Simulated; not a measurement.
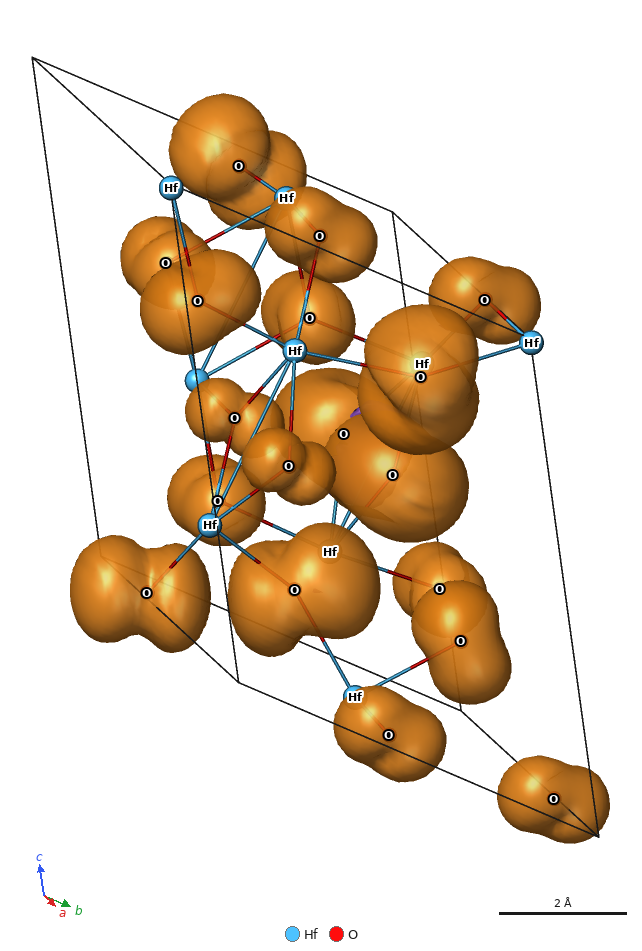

Figure. Hf₇O₁₆ (cell with a defect). Isosurfaces of the magnetisation density (up minus down) at +0.01 (orange) and −0.01 e/Å³ (purple), seen slightly off an axis. Sticks mark near contacts.

Spin-polarised.

The calculation used DFT PBEsol, scalar-relativistic, plane waves, PAW.

Core electrons are frozen (PAW), and the valence fields are smoothed inside the atomic spheres.

```yaml
crystal:
  lattice:
    - [-4.83012, -4.83012, 0.00000]
    - [-4.83012, 4.83012, 0.00000]
    - [4.83012, 0.00000, -6.41943]
  atoms:
    - { symbol: Hf, position: [0.50870, 0.51232, 0.00453] }
    - { symbol: Hf, position: [0.25007, 0.26668, 0.49766] }
    - { symbol: Hf, position: [0.99172, 0.00536, 0.99056] }
    - { symbol: Hf, position: [0.12682, 0.63253, 0.23739] }
    - { symbol: Hf, position: [0.86333, 0.34956, 0.73892] }
    - { symbol: Hf, position: [0.63642, 0.10785, 0.25627] }
    - { symbol: Hf, position: [0.37524, 0.89302, 0.75786] }
    - { symbol: O, position: [0.12838, 0.94055, 0.25850] }
    - { symbol: O, position: [0.95444, 0.67759, 0.81096] }
    - { symbol: O, position: [0.54583, 0.36414, 0.18409] }
    - { symbol: O, position: [0.37278, 0.17999, 0.73704] }
    - { symbol: O, position: [0.42538, 0.74440, 0.50180] }
    - { symbol: O, position: [0.19059, 0.49979, 0.98495] }
    - { symbol: O, position: [0.94646, 0.25592, 0.49890] }
    - { symbol: O, position: [0.69655, 0.99150, 0.99808] }
    - { symbol: O, position: [0.07628, 0.74084, 0.49336] }
    - { symbol: O, position: [0.80448, 0.49265, 0.99806] }
    - { symbol: O, position: [0.55363, 0.25571, 0.49620] }
    - { symbol: O, position: [0.30951, 0.01251, 0.00928] }
    - { symbol: O, position: [0.12350, 0.32531, 0.24367] }
    - { symbol: O, position: [0.88900, 0.07490, 0.76024] }
    - { symbol: O, position: [0.60838, 0.81212, 0.23508] }
    - { symbol: O, position: [0.37695, 0.57941, 0.75156] }
```

> Where is the spin, and how is it ordered?

The largest spin moments sit on O: +0.6 μB (×4) and +0.3 μB (×2) in one cell of 23 atoms, with smaller moments on other sites: O (up to +0.11 μB): parallel main moments (a ferromagnetic arrangement) in this solution. The cell of the calculation (23 atoms) carries 4.0 μB of net spin moment.

Run time: the PBEsol relaxation behind this (23 atoms in its input) took 15 min of wall time on 4 threads of Arm Neoverse N1, with a peak memory of 1.6 GiB. The command was `dft run input.yaml --threads 4 --pin off --max-ram 10240MiB --backend cpu --events-out ev --progress --plain --runs-dir out`. The host was shared, and the program was a development build.
